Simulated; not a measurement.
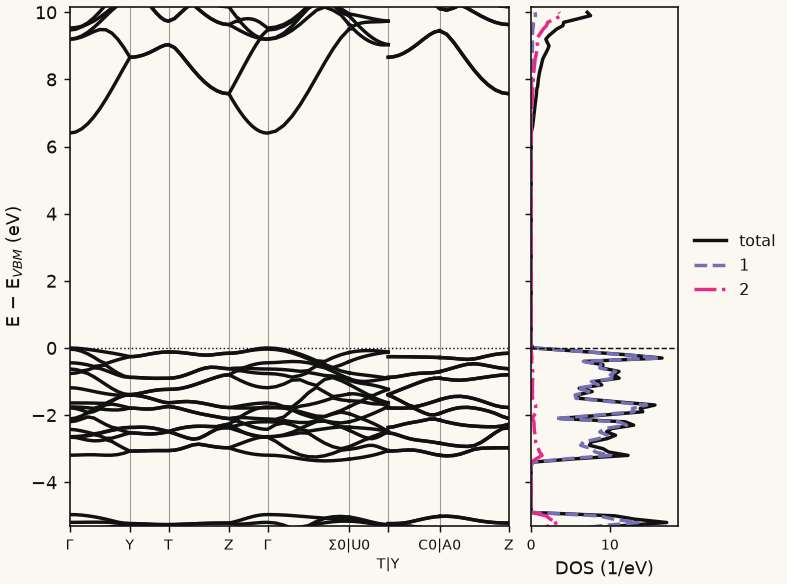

Band structure and density of states. Energies are counted from the top of the valence band. The partial curves are projected on Löwdin-orthogonalised atomic shells.

The material is SiO2, space group Fddd (No. 70), 12 atoms in the cell.

DFT r2SCAN, scalar-relativistic, plane waves, PAW, no spin polarisation, 6×6×6 k mesh, 500 eV cutoff, Gaussian smearing of 0.02 eV.

### The numbered curves are projections. Which is which? The candidates: O 2p, Si 3p.

1 is O 2p; 2 is Si 3p.

### Read off the fundamental gap and say whether it is direct.

The bands leave a gap. The gap along this path is 6.40 eV and direct: both edges lie at Γ.

Timing: the r2SCAN single point behind this (12 atoms in its input) took 2 min (wall time) on 2 threads of Arm Neoverse V1, with a peak memory of 1.5 GiB. The host was shared, so the time is rough. The program was a development build.
